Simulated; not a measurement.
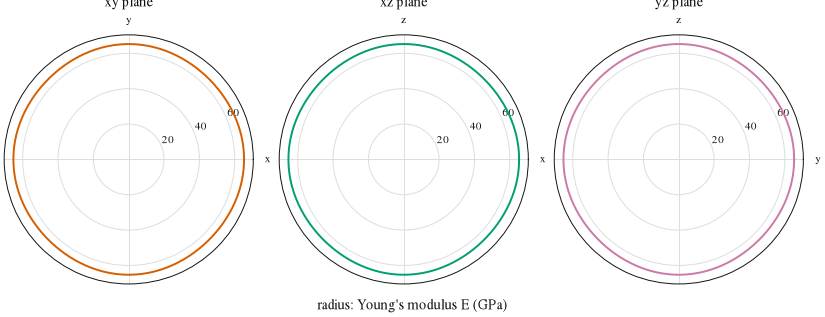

Plotted: Young's modulus as a function of direction in the xy, xz and yz planes.

Computed with an electronic-structure code: plane-wave DFT, no spin polarisation; elastic constants in Voigt order on the axes of the given cell. Level: PBE.

### For which of these solids was it computed?
A. BaF₂, Fm-3m (No. 225), 19.9 Å³/atom
B. GaN, F-43m (No. 216), 11.4 Å³/atom
C. C, P6_3/mmc (No. 194), 5.7 Å³/atom

A, BaF₂: E along x, y, z: 65.2, 65.2, 65.2 GPa. The others give: C, E along x, y, z: 1160, 1160, 1400 GPa; GaN, E along x, y, z: 164, 164, 164 GPa.

For C, limits of the calculation: cell stressed by over 3 GPa; pulay correction over one gpa.

For GaN, limits of the calculation: cell stressed by over 3 GPa.

Time and hardware: 3 timed runs behind this (PBE elastic-constant) needed 9.7 to 28 s of wall time each, on 2 threads of Arm Neoverse V2 or Intel Xeon at 2.5 GHz (Skylake/Cascade Lake). Shared hosts; development build.
